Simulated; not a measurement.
**Two runs on TiAl**

System: TiAl (Pm-3m, 2 atoms in the cell).
Method of run 1: DFT PBE, scalar-relativistic, plane waves, PAW, no spin polarisation.

The structure derives from an entry of the Crystallography Open Database. Text and figures count atoms from 1; the logs count them from 0 in places.

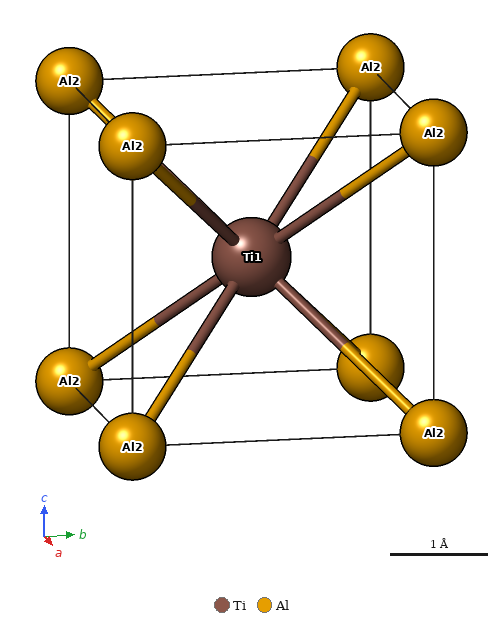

Fig. 1: The structure (ball-and-stick view of the cell of the calculation, seen slightly off an axis; atoms are numbered from 1 in the order of the input).

**Input file, run 1**
```yaml
crystal:
  lattice:
    - [3.1863036828, 0.0, 0.0]
    - [0.0, 3.1863036828, 0.0]
    - [0.0, 0.0, 3.1863036828]
  atoms:
    - { symbol: Ti, position: [0.5, 0.5, 0.5] }
    - { symbol: Al, position: [0.0, 0.0, 0.0] }
basis:
  ecutwfc: 420
kpoints:
  mp_grid: { grid: [10, 10, 12] }
hamiltonian:
  xc: pbe
scf:
  occupations: { method: gaussian, width: 0.1 }
output:
  forces: true
  stress: true
  eigenvalues: true
```

Launched with:
```bash
dft run input.yaml --threads 2 --pin off --max-ram 5120MiB --backend cpu --events-out ev --progress --plain --runs-dir out
```

Hardware: 2 threads of AMD EPYC (Zen 5), 32 GiB of memory available, shared host.

**Output, shortened to warnings, some set-up lines, iterations and results (run 1)**
```
Warning: crystal.symmetry: narrowed to the stabiliser of the k-point mesh — unitary ops 48 → 16; excluded 32 operations that carry a point of the 10×10×12 mesh (shift [0, 0, 0]) off the mesh (the run samples exactly the mesh kpoints.mp_grid names, as under crystal.symmetry.detect: false, and its converged state has the mesh's symmetry, not the crystal's; ε∞, the Born charges and the force …
Basis set: ecut = 420 eV, 619 PW (Γ), exchange–correlation on 48×48×48 points (8 copies of the dense FFT grid, shifted against one another)
Symmetry: 16 space group operations
k-points: 147 of 1200
Initial density: superposition of atomic densities (neutral atoms: chi_scale 0, normalization atom), corrected by the library's trained network
[...]
SCF iter   1: F=—  HF=-3037.709748 eV  |F-HF|=—  |Δ(HF+E_count)|=         —  Δρ=7.26e-3  dr2=2.24e-2  ethr=1.77e-3  ⟨swp⟩=5.0  Hψ=8990  notcnv=0
SCF iter   2: F=—  HF=-3037.707127 eV  |F-HF|=—  |Δ(HF+E_count)|=   2.62e-3  Δρ=4.62e-3  dr2=1.06e-2  ethr=1.50e-4  ⟨swp⟩=1.0  Hψ=2940  notcnv=0
SCF iter   3: F=—  HF=-3037.704695 eV  |F-HF|=—  |Δ(HF+E_count)|=   2.43e-3  Δρ=4.67e-4  dr2=2.46e-5  ethr=7.10e-5  ⟨swp⟩=2.1  Hψ=2060  notcnv=0
SCF iter   4: F=—  HF=-3037.704689 eV  |F-HF|=—  |Δ(HF+E_count)|=   6.23e-6  Δρ=1.37e-4  dr2=4.96e-6  ethr=1.64e-7  ⟨swp⟩=2.4  Hψ=2678  notcnv=0
SCF iter   5: F=-3037.704688 eV  HF=-3037.704688 eV  |F-HF|=7.13e-10  |Δ(HF+E_count)|=   1.26e-6  Δρ=8.66e-6  dr2=1.19e-8  ethr=3.31e-8  ⟨swp⟩=3.0  Hψ=2855  notcnv=0
SCF iter   6: F=-3037.704688 eV  HF=-3037.704688 eV  |F-HF|=6.38e-10  |Δ(HF+E_count)|=   5.98e-9  Δρ=2.05e-6  dr2=1.20e-9  ethr=7.93e-11  ⟨swp⟩=2.5  Hψ=5601  notcnv=0
SCF 1 converged in 6 iterations: F = -3037.704688 eV  dr2 = 1.20e-9
SCF converged after 6 iterations
Free energy (F): -3037.704688 eV
Harris-Foulkes:  -3037.704688 eV  (|F-HF|=6.38e-10)
Internal energy: -3037.691711 eV  (E = F + TS)
E sigma→0 (E₀):  -3037.698200 eV
Entropy (-TS):   -0.012977 eV (-6.488 meV/atom)
Fermi energy:    11.365727 eV
--- Per-component energies (eV) ---
  E_band       = -163.779510
  E_kinetic    = 296.306922
  E_local      = -1024.756492  (includes V_loc(G=0)·N_el)
  E_nonlocal   = 19.268000
  E_hartree    = 436.121113
  E_xc         = -137.683445
  E_vxc        = -151.531478  (∫ρ·V_xc dr)
  E_paw        = -1515.565064  (= ΣΔE_a)
  E_vpaw       = -175.308775  (= ΣTr[D̂ρ^β])
  E_aug_tail   = 0.000123  (compensation charges beyond the density's cutoff)
  E_ewald      = -1111.382868
  E_smearing   = -0.012977  (= −TS)
  E_closure    = 0.000000  (closes the sum)
  Σ components = -3037.704688   (vs F -3037.704688, Δ=0.00e0)
--- Forces (eV/Å), atoms counted from 1 ---
  atom   1  Ti     0.00000000    -0.00000000     0.00000000
  atom   2  Al    -0.00000000    -0.00000000     0.00000000
  max |Σ_I F_I| component: 6.41e-30 eV/Å
--- Stress (GPa, compression-positive) ---
        0.041110       0.000000       0.000000
        0.000000       0.041110       0.000000
        0.000000       0.000000      -0.069946
  P = ⅓ Tr σ = 0.0041 GPa (0.041 kbar)
```

The input of run 2 differs as follows (lines with − go, lines with + come):
```diff
-  mp_grid: { grid: [10, 10, 12] }
+  mp_grid: { grid: [16, 16, 24] }
```

Predict how the results change.

The free energy of run 2 is 0.42 meV per atom higher, which measures how much it depends on this numerical setting. The number of SCF iterations is the same. The irreducible k-points go from 147 to 585.

**Output, shortened to warnings, some set-up lines, iterations and results (run 2)**
```
Warning: crystal.symmetry: narrowed to the stabiliser of the k-point mesh — unitary ops 48 → 16; excluded 32 operations that carry a point of the 16×16×24 mesh (shift [0, 0, 0]) off the mesh (the run samples exactly the mesh kpoints.mp_grid names, as under crystal.symmetry.detect: false, and its converged state has the mesh's symmetry, not the crystal's; ε∞, the Born charges and the force …
Basis set: ecut = 420 eV, 619 PW (Γ), exchange–correlation on 48×48×48 points (8 copies of the dense FFT grid, shifted against one another)
Symmetry: 16 space group operations
k-points: 585 of 6144
Initial density: superposition of atomic densities (neutral atoms: chi_scale 0, normalization atom), corrected by the library's trained network
[...]
SCF iter   1: F=—  HF=-3037.708834 eV  |F-HF|=—  |Δ(HF+E_count)|=         —  Δρ=7.23e-3  dr2=2.21e-2  ethr=1.77e-3  ⟨swp⟩=5.0  Hψ=35744  notcnv=0
SCF iter   2: F=—  HF=-3037.706254 eV  |F-HF|=—  |Δ(HF+E_count)|=   2.58e-3  Δρ=4.61e-3  dr2=1.05e-2  ethr=1.47e-4  ⟨swp⟩=1.0  Hψ=11700  notcnv=0
SCF iter   3: F=—  HF=-3037.703853 eV  |F-HF|=—  |Δ(HF+E_count)|=   2.40e-3  Δρ=4.53e-4  dr2=2.32e-5  ethr=7.01e-5  ⟨swp⟩=2.1  Hψ=8256  notcnv=0  defer=1
SCF iter   4: F=—  HF=-3037.703845 eV  |F-HF|=—  |Δ(HF+E_count)|=   8.23e-6  Δρ=1.30e-4  dr2=4.47e-6  ethr=1.55e-7  ⟨swp⟩=2.5  Hψ=10704  notcnv=0  defer=1
SCF iter   5: F=-3037.703844 eV  HF=-3037.703844 eV  |F-HF|=2.55e-9  |Δ(HF+E_count)|=   1.14e-6  Δρ=8.05e-6  dr2=9.30e-9  ethr=2.98e-8  ⟨swp⟩=3.0  Hψ=11447  notcnv=0  defer=1
SCF iter   6: F=-3037.703844 eV  HF=-3037.703844 eV  |F-HF|=2.50e-11  |Δ(HF+E_count)|=   6.34e-9  Δρ=1.07e-6  dr2=1.87e-10  ethr=6.20e-11  ⟨swp⟩=2.5  Hψ=22171  notcnv=0
SCF 1 converged in 6 iterations: F = -3037.703844 eV  dr2 = 1.87e-10
SCF converged after 6 iterations
Free energy (F): -3037.703844 eV
Harris-Foulkes:  -3037.703844 eV  (|F-HF|=2.50e-11)
Internal energy: -3037.690749 eV  (E = F + TS)
E sigma→0 (E₀):  -3037.697296 eV
Entropy (-TS):   -0.013095 eV (-6.547 meV/atom)
Fermi energy:    11.366913 eV
--- Per-component energies (eV) ---
  E_band       = -163.790466
  E_kinetic    = 296.303178
  E_local      = -1024.735221  (includes V_loc(G=0)·N_el)
  E_nonlocal   = 19.262268
  E_hartree    = 436.107327
  E_xc         = -137.683838
  E_vxc        = -151.531950  (∫ρ·V_xc dr)
  E_paw        = -1515.561719  (= ΣΔE_a)
  E_vpaw       = -175.303514  (= ΣTr[D̂ρ^β])
  E_aug_tail   = 0.000123  (compensation charges beyond the density's cutoff)
  E_ewald      = -1111.382868
  E_smearing   = -0.013095  (= −TS)
  E_closure    = -0.000000  (closes the sum)
  Σ components = -3037.703844   (vs F -3037.703844, Δ=0.00e0)
--- Forces (eV/Å), atoms counted from 1 ---
  atom   1  Ti     0.00000000    -0.00000000     0.00000000
  atom   2  Al    -0.00000000    -0.00000000     0.00000000
  max |Σ_I F_I| component: 6.41e-30 eV/Å
--- Stress (GPa, compression-positive) ---
        0.014022       0.000000       0.000000
        0.000000       0.014022       0.000000
        0.000000       0.000000       0.019670
  P = ⅓ Tr σ = 0.0159 GPa (0.159 kbar)
```

**The two runs side by side**

```csv
quantity,run 1,run 2
outcome,converged,converged
free energy per atom (eV),−1518.8523,−1518.8519
"energy per atom, smearing taken to zero (eV)",−1518.8491,−1518.8486
gap on the mesh (eV),0.00,0.00
pressure (GPa),0.00,0.02
largest force (eV/Å),0.000,0.000
SCF iterations,6,6
irreducible k-points,147,585
plane waves at Γ,619,619
wall time (shared host),0.7 s,2.3 s
```

For both runs: Warnings: the k-point mesh lowers the symmetry that the run can use.
